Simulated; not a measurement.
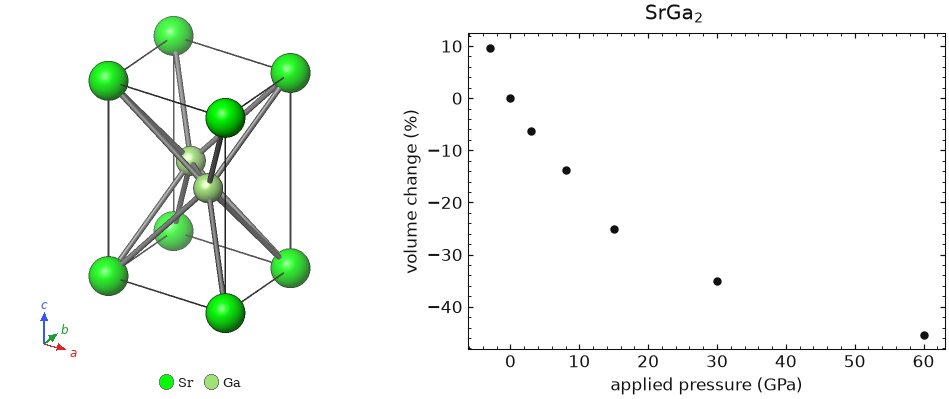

Plotted: volume change against applied pressure for SrGa₂, space group P6/mmm (No. 191). The conventional cell is drawn beside the plot.

Cell as given: a = 4.367 Å, b = 4.367 Å, c = 4.786 Å, α = 90.00°, β = 90.00°, γ = 120.00°; 3 atoms.

Calculation: volume, enthalpy and cell of a crystal along a series of hydrostatic pressures at zero temperature, keeping its symmetry; changes are against the given cell; the k mesh follows the cell and the gap; plane waves with PAW datasets, Γ-centred k mesh. Level: PBE, no spin polarisation.

- wave cutoff: 420 eV
- occupations: Gaussian
- k mesh at zero pressure: 12×12×10
- smearing width at zero pressure: 0.1 eV

Question: Read off the course of the volume change.

Answer: It falls from 9.66 % at applied pressure −3 GPa to −45.39 % at 60 GPa.

Question: Is there a gap?

Answer: No, the levels on the k mesh show a metal at every point.

Run times: 7 timed runs behind this (inputs of 3 atoms) took 13 to 24 s of wall time each (median 18 s), on one thread (processor not recorded). For example: PBE cell relaxation, 14 s. The program was a development build.
